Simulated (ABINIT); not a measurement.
# Phonon calculation of FeSi2 (part 1 of 4)

- system: FeSi2 (3 atoms in the cell)
- method: Kohn-Sham DFT of a periodic cell, PBEsol, DFT+U, unnamed-code PAW PBE default generated set, frozen core, spin-polarised (ABINIT 10.8.3)

The structure derives from an entry of the Crystallography Open Database. The run did not end well.

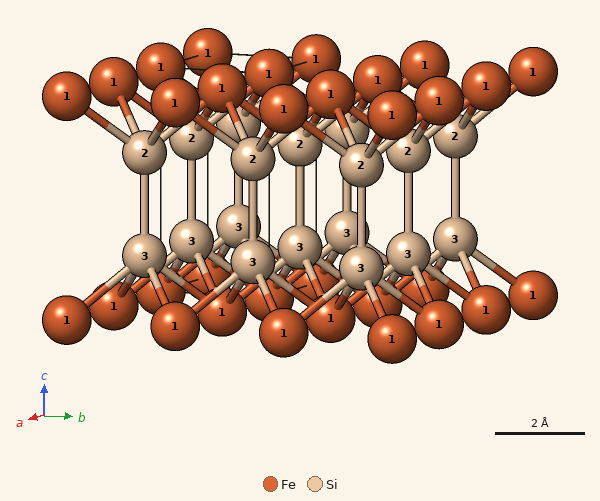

**Figure 1.** The structure (ball-and-stick view of the cell of the calculation, repeated 3 × 3 × 1, seen slightly off an axis; atoms are numbered from 1 in the order of the input). An atom can appear more than once, as a periodic image. Near neighbours in the periodic cell (some may lie outside the picture): Fe has 8 Si at 2.35 Å; Si has 4 Fe at 2.35 Å and 1 Si at 2.36 Å.

## Input file
```
# Datasets
ndtset 2

# Pseudopotentials
pp_dirpath "./"
pseudos "Fe.GGA_PBE-dft.xml, Si.GGA_PBE-dft.xml"

# Structure
acell 2.684 2.684 5.128 Angstrom
rprim
     1.0000000000     0.0000000000     0.0000000000
     0.0000000000     1.0000000000     0.0000000000
     0.0000000000     0.0000000000     1.0000000000
ntypat 2
znucl 26 14
natom 3
typat 1 2 2
xred
            0.0            0.0            0.0
            1/2            1/2   0.7300000000
            1/2            1/2   0.2700000000

# Plane-wave basis
ecut 14.0
pawecutdg 28.0
pawxcdev 0
pawovlp 30

# k points
ngkpt 8 8 4
nshiftk 1
shiftk 0.5 0.5 0.5

# Exchange and correlation
ixc -116133

# Bands and occupations
nband 21
occopt 3
tsmear 0.05 eV

# Spin
nsppol 2
spinat
     0.0000000000     0.0000000000     3.0000000000
     0.0000000000     0.0000000000     0.0000000000
     0.0000000000     0.0000000000     0.0000000000

# DFT+U
usepawu 1
lpawu 2 -1
upawu 3.5 0.0 eV
jpawu 0.0 0.0 eV

# SCF cycle
nstep 80
nnsclo 3

# Output
prteig 0
prtebands 0
prtwf 0
prtden 0
prtpot 0

# Dataset 1: ground state
kptopt1 1
tolvrs1 1.0e-11
prtwf1 1
tolwfr1 1.0e-14
nbdbuf1 4
nline1 6

# Dataset 2: response at q = 0 to atomic displacements
rfphon2 1
rfatpol2 1 3
rfdir2 1 1 1
getwfk2 1
kptopt2 2
nqpt2 1
qpt2 0.0 0.0 0.0
tolvrs2 1.0e-5
```

Machine: 1 thread of Intel Xeon (Granite Rapids), 32 GiB of memory available, shared host.

Launch command:
```bash
abinit run.abi > log 2>&1
```

## What the program printed
```
.Version 10.8.3 of ABINIT
 DATASET    1 : space group P4/m m m (#123); Bravais tP (primitive tetrag.)
================================================================================
 Values of the parameters that define the memory need for DATASET  1.
     intxc =       0    ionmov =       0      iscf =      17    lmnmax =      31
     lnmax =       9     mgfft =      36  mpssoang =       4    mqgrid =    3001
     natom =       3  nloc_mem =       2    nspden =       2   nspinor =       1
    nsppol =       2      nsym =      16    n1xccc =       1    ntypat =       2
    occopt =       3   xclevel =       2
       mpw =         630          nfft =       11664          nkpt =          20
 PAW method is used; the additional fine FFT grid is defined by:
   mgfftf=        48    nfftf =     34992
================================================================================
================================================================================

 DATASET    2 : space group P4/m m m (#123); Bravais tP (primitive tetrag.)
================================================================================
 Values of the parameters that define the memory need for DATASET  2 (RF).
     intxc =       0      iscf =       7    lmnmax =      31     lnmax =       9
     mgfft =      36  mpssoang =       4    mqgrid =    3001     natom =       3
  nloc_mem =       2    nspden =       2   nspinor =       1    nsppol =       2
      nsym =      16    n1xccc =       1    ntypat =       2    occopt =       3
   xclevel =       2
      nfft =       11664          nkpt =         128
================================================================================
================================================================================

--------------------------------------------------------------------------------
------------- Echo of variables that govern the present computation ------------
--------------------------------------------------------------------------------
 -outvars: echo values of preprocessed input variables --------
            acell      5.0720249219E+00  5.0720249219E+00  9.6905155737E+00 Bohr
              amu      5.58470000E+01  2.80855000E+01
             ecut      1.40000000E+01 Hartree
           getwfk1          0
           getwfk2          1
             iscf1         17
             iscf2          7
              ixc     -116133
           jdtset        1    2
                       outvar_i_n : Printing only first  50 k-points.
           kptopt1          1
           kptopt2          2
         kptrlatt        8    0    0      0    8    0      0    0    4
          kptrlen      3.87620623E+01
            lpawu           2      -1
            natom           3
            nband1         21
            nband2         21
           nbdbuf1          4
           nbdbuf2          2
           ndtset           2
            ngfft          18      18      36
          ngfftdg          27      27      48
             nkpt1         20
             nkpt2        128
            nline1          6
            nline2          4
           nnsclo           3
             nqpt1          0
             nqpt2          1
           nspden           2
           nsppol           2
            nstep          80
             nsym          16
           ntypat           2
                       prtocc : prtvol=0, do not print more k-points.
                       1.000000  1.000000  1.000000  1.000000  1.000000  1.000000
                       1.000000  1.000000  1.000000  1.000000  1.000000  1.000000
                       0.000000  0.000000  0.000000  0.000000  0.000000  0.000000
                       0.000000  0.000000  0.000000
                       1.000000  1.000000  1.000000  1.000000  1.000000  1.000000
                       1.000000  1.000000  1.000000  1.000000  1.000000  1.000000
                       0.000000  0.000000  0.000000  0.000000  0.000000  0.000000
                       0.000000  0.000000  0.000000
                       1.000000  1.000000  1.000000  1.000000  1.000000  1.000000
                       1.000000  1.000000  1.000000  1.000000  1.000000  1.000000
                       0.000000  0.000000  0.000000  0.000000  0.000000  0.000000
                       0.000000  0.000000  0.000000
                       1.000000  1.000000  1.000000  1.000000  1.000000  1.000000
                       1.000000  1.000000  1.000000  1.000000  1.000000  1.000000
                       0.000000  0.000000  0.000000  0.000000  0.000000  0.000000
                       0.000000  0.000000  0.000000
                       1.000000  1.000000  1.000000  1.000000  1.000000  1.000000
                       1.000000  1.000000  1.000000  1.000000  1.000000  1.000000
                       0.000000  0.000000  0.000000  0.000000  0.000000  0.000000
                       0.000000  0.000000  0.000000
                       1.000000  1.000000  1.000000  1.000000  1.000000  1.000000
                       1.000000  1.000000  1.000000  1.000000  1.000000  1.000000
                       0.000000  0.000000  0.000000  0.000000  0.000000  0.000000
                       0.000000  0.000000  0.000000
                       1.000000  1.000000  1.000000  1.000000  1.000000  1.000000
                       1.000000  1.000000  1.000000  1.000000  1.000000  1.000000
                       0.000000  0.000000  0.000000  0.000000  0.000000  0.000000
                       0.000000  0.000000  0.000000
                       1.000000  1.000000  1.000000  1.000000  1.000000  1.000000
                       1.000000  1.000000  1.000000  1.000000  1.000000  1.000000
                       0.000000  0.000000  0.000000  0.000000  0.000000  0.000000
                       0.000000  0.000000  0.000000
                       1.000000  1.000000  1.000000  1.000000  1.000000  1.000000
                       1.000000  1.000000  1.000000  1.000000  1.000000  1.000000
                       0.000000  0.000000  0.000000  0.000000  0.000000  0.000000
                       0.000000  0.000000  0.000000
                       1.000000  1.000000  1.000000  1.000000  1.000000  1.000000
                       1.000000  1.000000  1.000000  1.000000  1.000000  1.000000
                       0.000000  0.000000  0.000000  0.000000  0.000000  0.000000
                       0.000000  0.000000  0.000000
                       1.000000  1.000000  1.000000  1.000000  1.000000  1.000000
                       1.000000  1.000000  1.000000  1.000000  1.000000  1.000000
                       0.000000  0.000000  0.000000  0.000000  0.000000  0.000000
                       0.000000  0.000000  0.000000
                       1.000000  1.000000  1.000000  1.000000  1.000000  1.000000
                       1.000000  1.000000  1.000000  1.000000  1.000000  1.000000
                       0.000000  0.000000  0.000000  0.000000  0.000000  0.000000
                       0.000000  0.000000  0.000000
                       1.000000  1.000000  1.000000  1.000000  1.000000  1.000000
                       1.000000  1.000000  1.000000  1.000000  1.000000  1.000000
                       0.000000  0.000000  0.000000  0.000000  0.000000  0.000000
                       0.000000  0.000000  0.000000
                       1.000000  1.000000  1.000000  1.000000  1.000000  1.000000
                       1.000000  1.000000  1.000000  1.000000  1.000000  1.000000
                       0.000000  0.000000  0.000000  0.000000  0.000000  0.000000
                       0.000000  0.000000  0.000000
                       1.000000  1.000000  1.000000  1.000000  1.000000  1.000000
                       1.000000  1.000000  1.000000  1.000000  1.000000  1.000000
                       0.000000  0.000000  0.000000  0.000000  0.000000  0.000000
                       0.000000  0.000000  0.000000
                       1.000000  1.000000  1.000000  1.000000  1.000000  1.000000
                       1.000000  1.000000  1.000000  1.000000  1.000000  1.000000
                       0.000000  0.000000  0.000000  0.000000  0.000000  0.000000
                       0.000000  0.000000  0.000000
                       1.000000  1.000000  1.000000  1.000000  1.000000  1.000000
                       1.000000  1.000000  1.000000  1.000000  1.000000  1.000000
                       0.000000  0.000000  0.000000  0.000000  0.000000  0.000000
                       0.000000  0.000000  0.000000
                       1.000000  1.000000  1.000000  1.000000  1.000000  1.000000
                       1.000000  1.000000  1.000000  1.000000  1.000000  1.000000
                       0.000000  0.000000  0.000000  0.000000  0.000000  0.000000
                       0.000000  0.000000  0.000000
                       1.000000  1.000000  1.000000  1.000000  1.000000  1.000000
                       1.000000  1.000000  1.000000  1.000000  1.000000  1.000000
                       0.000000  0.000000  0.000000  0.000000  0.000000  0.000000
                       0.000000  0.000000  0.000000
                       1.000000  1.000000  1.000000  1.000000  1.000000  1.000000
                       1.000000  1.000000  1.000000  1.000000  1.000000  1.000000
                       0.000000  0.000000  0.000000  0.000000  0.000000  0.000000
                       0.000000  0.000000  0.000000
                       1.000000  1.000000  1.000000  1.000000  1.000000  1.000000
                       1.000000  1.000000  1.000000  1.000000  1.000000  1.000000
                       0.000000  0.000000  0.000000  0.000000  0.000000  0.000000
                       0.000000  0.000000  0.000000
                       1.000000  1.000000  1.000000  1.000000  1.000000  1.000000
                       1.000000  1.000000  1.000000  1.000000  1.000000  1.000000
                       0.000000  0.000000  0.000000  0.000000  0.000000  0.000000
                       0.000000  0.000000  0.000000
                       1.000000  1.000000  1.000000  1.000000  1.000000  1.000000
                       1.000000  1.000000  1.000000  1.000000  1.000000  1.000000
                       0.000000  0.000000  0.000000  0.000000  0.000000  0.000000
                       0.000000  0.000000  0.000000
                       1.000000  1.000000  1.000000  1.000000  1.000000  1.000000
                       1.000000  1.000000  1.000000  1.000000  1.000000  1.000000
                       0.000000  0.000000  0.000000  0.000000  0.000000  0.000000
                       0.000000  0.000000  0.000000
                       1.000000  1.000000  1.000000  1.000000  1.000000  1.000000
                       1.000000  1.000000  1.000000  1.000000  1.000000  1.000000
                       0.000000  0.000000  0.000000  0.000000  0.000000  0.000000
                       0.000000  0.000000  0.000000
                       1.000000  1.000000  1.000000  1.000000  1.000000  1.000000
                       1.000000  1.000000  1.000000  1.000000  1.000000  1.000000
                       0.000000  0.000000  0.000000  0.000000  0.000000  0.000000
                       0.000000  0.000000  0.000000
                       1.000000  1.000000  1.000000  1.000000  1.000000  1.000000
                       1.000000  1.000000  1.000000  1.000000  1.000000  1.000000
                       0.000000  0.000000  0.000000  0.000000  0.000000  0.000000
                       0.000000  0.000000  0.000000
                       1.000000  1.000000  1.000000  1.000000  1.000000  1.000000
                       1.000000  1.000000  1.000000  1.000000  1.000000  1.000000
                       0.000000  0.000000  0.000000  0.000000  0.000000  0.000000
                       0.000000  0.000000  0.000000
                       1.000000  1.000000  1.000000  1.000000  1.000000  1.000000
                       1.000000  1.000000  1.000000  1.000000  1.000000  1.000000
                       0.000000  0.000000  0.000000  0.000000  0.000000  0.000000
                       0.000000  0.000000  0.000000
                       1.000000  1.000000  1.000000  1.000000  1.000000  1.000000
                       1.000000  1.000000  1.000000  1.000000  1.000000  1.000000
                       0.000000  0.000000  0.000000  0.000000  0.000000  0.000000
                       0.000000  0.000000  0.000000
                       1.000000  1.000000  1.000000  1.000000  1.000000  1.000000
                       1.000000  1.000000  1.000000  1.000000  1.000000  1.000000
                       0.000000  0.000000  0.000000  0.000000  0.000000  0.000000
                       0.000000  0.000000  0.000000
                       1.000000  1.000000  1.000000  1.000000  1.000000  1.000000
                       1.000000  1.000000  1.000000  1.000000  1.000000  1.000000
                       0.000000  0.000000  0.000000  0.000000  0.000000  0.000000
                       0.000000  0.000000  0.000000
                       1.000000  1.000000  1.000000  1.000000  1.000000  1.000000
                       1.000000  1.000000  1.000000  1.000000  1.000000  1.000000
                       0.000000  0.000000  0.000000  0.000000  0.000000  0.000000
                       0.000000  0.000000  0.000000
                       1.000000  1.000000  1.000000  1.000000  1.000000  1.000000
                       1.000000  1.000000  1.000000  1.000000  1.000000  1.000000
                       0.000000  0.000000  0.000000  0.000000  0.000000  0.000000
                       0.000000  0.000000  0.000000
                       1.000000  1.000000  1.000000  1.000000  1.000000  1.000000
                       1.000000  1.000000  1.000000  1.000000  1.000000  1.000000
                       0.000000  0.000000  0.000000  0.000000  0.000000  0.000000
                       0.000000  0.000000  0.000000
                       1.000000  1.000000  1.000000  1.000000  1.000000  1.000000
                       1.000000  1.000000  1.000000  1.000000  1.000000  1.000000
                       0.000000  0.000000  0.000000  0.000000  0.000000  0.000000
                       0.000000  0.000000  0.000000
                       1.000000  1.000000  1.000000  1.000000  1.000000  1.000000
                       1.000000  1.000000  1.000000  1.000000  1.000000  1.000000
                       0.000000  0.000000  0.000000  0.000000  0.000000  0.000000
                       0.000000  0.000000  0.000000
                       1.000000  1.000000  1.000000  1.000000  1.000000  1.000000
                       1.000000  1.000000  1.000000  1.000000  1.000000  1.000000
                       0.000000  0.000000  0.000000  0.000000  0.000000  0.000000
                       0.000000  0.000000  0.000000
                       1.000000  1.000000  1.000000  1.000000  1.000000  1.000000
                       1.000000  1.000000  1.000000  1.000000  1.000000  1.000000
                       0.000000  0.000000  0.000000  0.000000  0.000000  0.000000
                       0.000000  0.000000  0.000000
                       1.000000  1.000000  1.000000  1.000000  1.000000  1.000000
                       1.000000  1.000000  1.000000  1.000000  1.000000  1.000000
                       0.000000  0.000000  0.000000  0.000000  0.000000  0.000000
                       0.000000  0.000000  0.000000
                       1.000000  1.000000  1.000000  1.000000  1.000000  1.000000
                       1.000000  1.000000  1.000000  1.000000  1.000000  1.000000
                       0.000000  0.000000  0.000000  0.000000  0.000000  0.000000
                       0.000000  0.000000  0.000000
                       1.000000  1.000000  1.000000  1.000000  1.000000  1.000000
                       1.000000  1.000000  1.000000  1.000000  1.000000  1.000000
                       0.000000  0.000000  0.000000  0.000000  0.000000  0.000000
                       0.000000  0.000000  0.000000
                       1.000000  1.000000  1.000000  1.000000  1.000000  1.000000
                       1.000000  1.000000  1.000000  1.000000  1.000000  1.000000
                       0.000000  0.000000  0.000000  0.000000  0.000000  0.000000
                       0.000000  0.000000  0.000000
                       1.000000  1.000000  1.000000  1.000000  1.000000  1.000000
                       1.000000  1.000000  1.000000  1.000000  1.000000  1.000000
                       0.000000  0.000000  0.000000  0.000000  0.000000  0.000000
                       0.000000  0.000000  0.000000
                       1.000000  1.000000  1.000000  1.000000  1.000000  1.000000
                       1.000000  1.000000  1.000000  1.000000  1.000000  1.000000
                       0.000000  0.000000  0.000000  0.000000  0.000000  0.000000
                       0.000000  0.000000  0.000000
                       1.000000  1.000000  1.000000  1.000000  1.000000  1.000000
                       1.000000  1.000000  1.000000  1.000000  1.000000  1.000000
                       0.000000  0.000000  0.000000  0.000000  0.000000  0.000000
                       0.000000  0.000000  0.000000
                       1.000000  1.000000  1.000000  1.000000  1.000000  1.000000
                       1.000000  1.000000  1.000000  1.000000  1.000000  1.000000
                       0.000000  0.000000  0.000000  0.000000  0.000000  0.000000
                       0.000000  0.000000  0.000000
                       1.000000  1.000000  1.000000  1.000000  1.000000  1.000000
                       1.000000  1.000000  1.000000  1.000000  1.000000  1.000000
                       0.000000  0.000000  0.000000  0.000000  0.000000  0.000000
                       0.000000  0.000000  0.000000
                       1.000000  1.000000  1.000000  1.000000  1.000000  1.000000
                       1.000000  1.000000  1.000000  1.000000  1.000000  1.000000
                       0.000000  0.000000  0.000000  0.000000  0.000000  0.000000
```

The PBEsol+U phonon run behind this lasted 29 min of wall time on one thread of Intel Xeon 6975P-C (Granite Rapids). The machine was shared with other jobs, which can slow a run.
